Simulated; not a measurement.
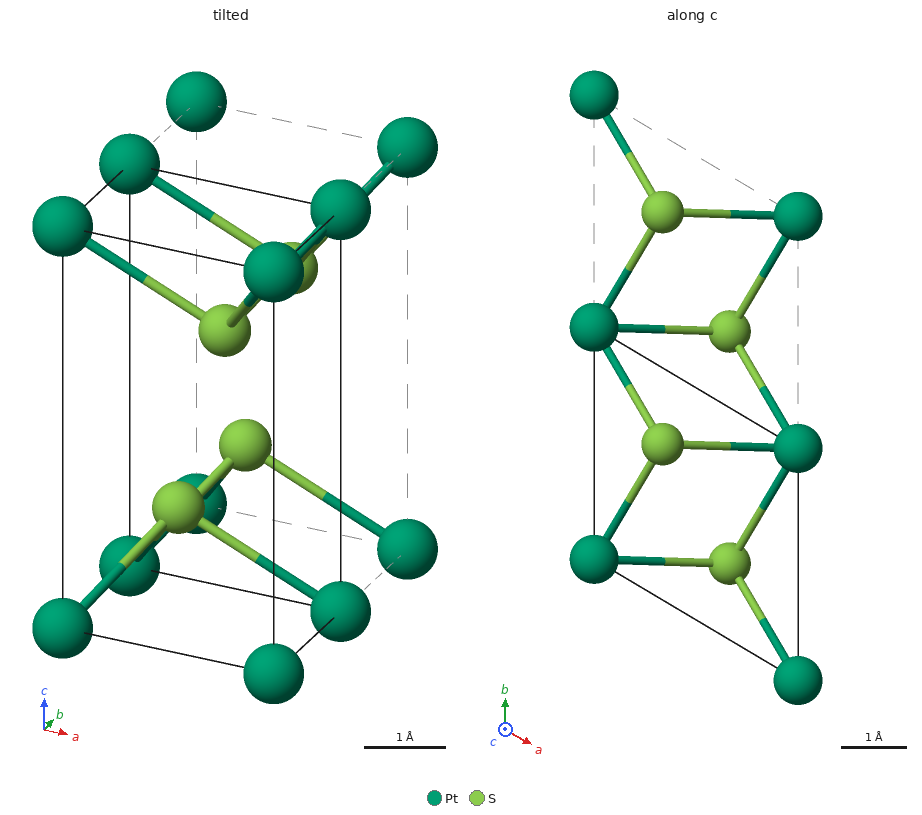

The image is a ball-and-stick drawing of a crystal, viewed slightly off an axis and along the c axis. The simulation cell (solid box) is repeated to 1×2×1 cells.

Here is the input:
```yaml
crystal:
  lattice:
    - [3.6574265054, 0.0, 0.0]
    - [-1.8287132527, 3.076662716, 0.0]
    - [0.0, 0.0, 5.1228306135]
  atoms:
    - { symbol: Pt, position: [0.0, 0.0, 0.0] }
    - { symbol: S, position: [0.3357793861, 0.6715587722, 0.2344970939] }
    - { symbol: S, position: [0.6642206139, 0.3284412278, 0.7655029061] }
kpoints:
  mp_grid: { grid: [12, 12, 6] }
  band_path:
    path:
      - [0.0, 0.0, 0.0]
      - [0.5, 0.0, 0.0]
      - [0.3333333333, 0.3333333333, 0.0]
      - [0.0, 0.0, 0.5]
      - [0.5, 0.0, 0.5]
      - [0.3333333333, 0.3333333333, 0.5]
      - [0.0, 0.25, 0.3333333333]
      - [0.0, 0.171875, 0.182292]
      - [0.28776, -0.005208, -0.292969]
    npoints: 1
hamiltonian:
  xc: pbe
scf:
  occupations: { method: fermi_dirac, width: 0.02 }
  n_extra_bands: 4
output:
  forces: true
  stress: true
  eigenvalues: true
  write_density: true
  write_potential: true
  elf: true
  volumetric_format: npy
```
Run as:
```sh
dft run input.yaml --threads 4 --pin off --max-ram 5529MiB --backend cpu --events-out ev --progress --plain --runs-dir out
```

Results below were computed with DFT, PBE, plane waves, PAW; the settings were a kinetic-energy cutoff of 420 eV, a 12×12×6 mesh of k-points, Fermi-Dirac smearing of 0.02 eV, no spin polarisation.

Classify it as metallic or gapped, with the value.

A semiconductor at this level, with a gap of 0.48 eV, indirect; the smallest direct gap is 0.91 eV.

Give the pressure and its sign.

The computed pressure is 0.8 GPa (compressed: it would expand). The stress isn't hydrostatic: its largest component is 2.3 GPa in size.

Its origin is a structure based on an entry of the Crystallography Open Database. The cell was then strained or its atoms displaced on purpose. It went into a calculation with the program.

Time and hardware: the PBE single point behind this (3 atoms in its input) needed 3.4 s (wall time) on 4 threads of Intel Xeon 6975P-C (Granite Rapids), with a peak memory of 0.55 GiB. The host was shared, and the program was a development build.
